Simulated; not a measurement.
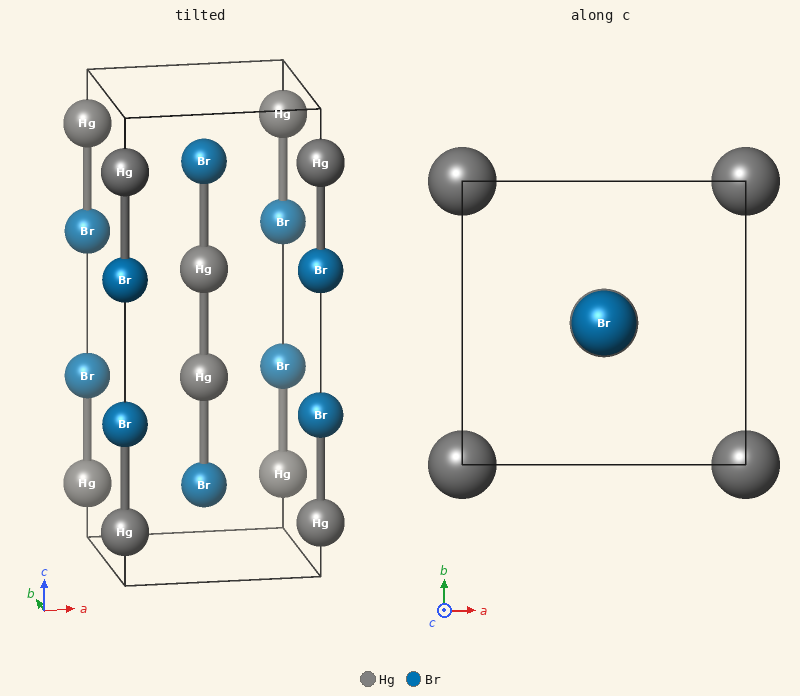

The figure gives a ball-and-stick picture of the atoms, viewed slightly off an axis and along the c axis. Lines trace the edges of the conventional unit cell. Cell: a = 4.65 Å, b = 4.65 Å, c = 11.28 Å, α = 90.00°, β = 90.00°, γ = 90.00°.

Origin of the cell: a structure as deposited in the Crystallography Open Database. Earlier steps of the study may have refined or changed the cell and positions. A calculation with the program used it as input.

What can be read from this drawing?

Answer. Chemical formula HgBr. It is body-centred tetragonal, space group I4/mmm (No. 139). Cell content 4 Hg, 4 Br; Z = 4. With all contacts inside bonding distance counted, the coordination numbers are Hg 2 and Br 1.

The numbers come from DFT PBE+D3(BJ), scalar-relativistic, plane waves, PAW, using a cutoff energy of 420 eV, k-points about 0.24 Å⁻¹ apart, Gaussian smearing of 0.02 eV, no spin polarisation.

Is it conducting or gapped at this level?

Answer. A semiconductor at this level, with a gap of 1.79 eV, indirect.

How are the electrons shared out in a Bader analysis?

Answer. Hg +0.41 e; Br -0.41 e.

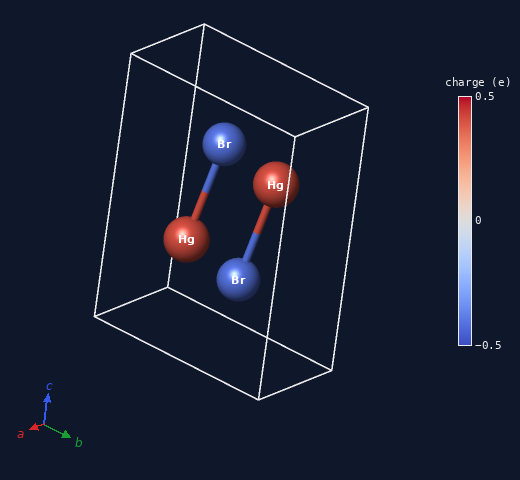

The atoms coloured by those charges. The run's cell of 4 atoms is drawn in a reduced setting, so axes and origin can differ from the first picture.

Is this an equilibrium geometry for the method given?

Answer. Yes. All forces vanish to within 0.01 eV/Å. The pressure is 0.0 GPa, close to zero.

Run time: the PBE+D3(BJ) single point behind this (4 atoms in its input) took 65 s on one thread of Arm Neoverse V2. The command was `dft run input.yaml --threads 1 --pin off --max-ram 2560MiB --backend cpu --events-out ev --progress --plain --runs-dir out`. The host was shared, and the program was a development build.
